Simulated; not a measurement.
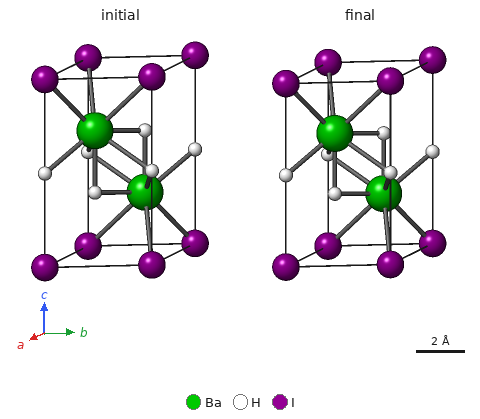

The structure of solid Ba2H3I (built on the database structure type) before (left) and after (right) a relaxation, at one scale.

The picture is a ball-and-stick view of the cell of the calculation, seen slightly off an axis.

All numbers below come from DFT, PBEsol, plane waves, PAW. (plane-wave cutoff 420 eV; k-point mesh 6 × 6 × 4; occupations fermi dirac; smearing width 0.03 eV; no spin polarisation; cell and atoms relaxed; force threshold 0.01 eV/Å; at most 120 steps)

Describe what moved and what it gained.

Answer. The largest moves relative to the cell, 0.006 Å, are those of Ba atoms. By element the largest moves are Ba 0.006 Å, H 0.003 Å. I stays in place. Cell: a = b 4.536 → 4.431 Å (−2.3 %), c 8.120 → 7.920 Å (−2.5 %). Volume −6.9 %. Among the contacts that change: Ba–I 3.662 → 3.571 Å, Ba–H 3.018 → 2.950 Å, Ba–H 2.668 → 2.605 Å, Ba–H 2.640 → 2.580 Å. The space group stays P-3m1 (No. 164). The energy falls by 66.5 meV per cell of the calculation in 4 accepted moves (6 points after the start). The largest force component goes from 0.055 to 0.0036 eV/Å. The pressure goes from −1.99 to 0.00 GPa. The line search rejected the trial step at point 2 of the run, counted from 0. At 1 point the geometry stayed and the basis and grid were re-selected for the new cell (energy shift of 2.2 meV per cell of the calculation at most each time). The run took 18 s on 2 threads of Arm Neoverse V2 (shared host), peak memory 0.45 GiB.
